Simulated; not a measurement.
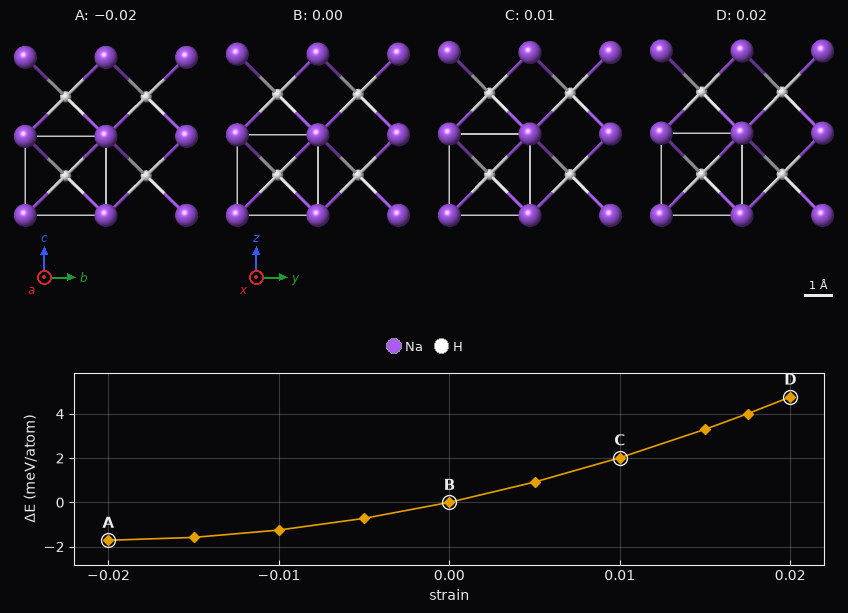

A scan of a crystal of NaH (Pm-3m): the cell is strained along z alone, with the atoms kept at their fractional coordinates. x, y and z are the Cartesian axes of the input. The lettered frames are marked on the plot. Style: ball-and-stick. Shown: the cell of the calculation, repeated 2 × 2 × 2 with one cell outlined, along the a axis.

Theory: DFT LDA, scalar-relativistic, plane waves, PAW. (plane-wave cutoff 420 eV; k-point mesh 12 × 12 × 12; occupations gaussian; smearing width 0.05 eV; no spin polarisation). Energies (free energies at the smearing named) are counted from the cell as listed in its source, which wasn't relaxed.

### Describe the profile.

Of the computed points the lowest is at the strain −0.02, −1.71 meV/atom. The energy is still falling at the end of the range, so the minimum along this coordinate lies there or beyond. The end points stand at −1.71 meV/atom (−0.02) and 4.76 meV/atom (0.02). The unrelaxed reference is under a pressure of −2.0 GPa, which tilts the curve. The distortion takes the space group from Pm-3m to P4/mmm. At the strain −0.02 the cell of the drawing goes c 2.955 → 2.896 Å.

Cost: 10 of the runs behind this (LDA single point; inputs of 2 atoms) needed 1.3 to 3 s of wall time each (median 2.7 s), on one thread (processor not recorded). Launch command: `dft run input.yaml --threads 1 --pin off --max-ram 1228MiB --backend cpu --events-out ev --progress --plain --runs-dir out`. The program was a development build.
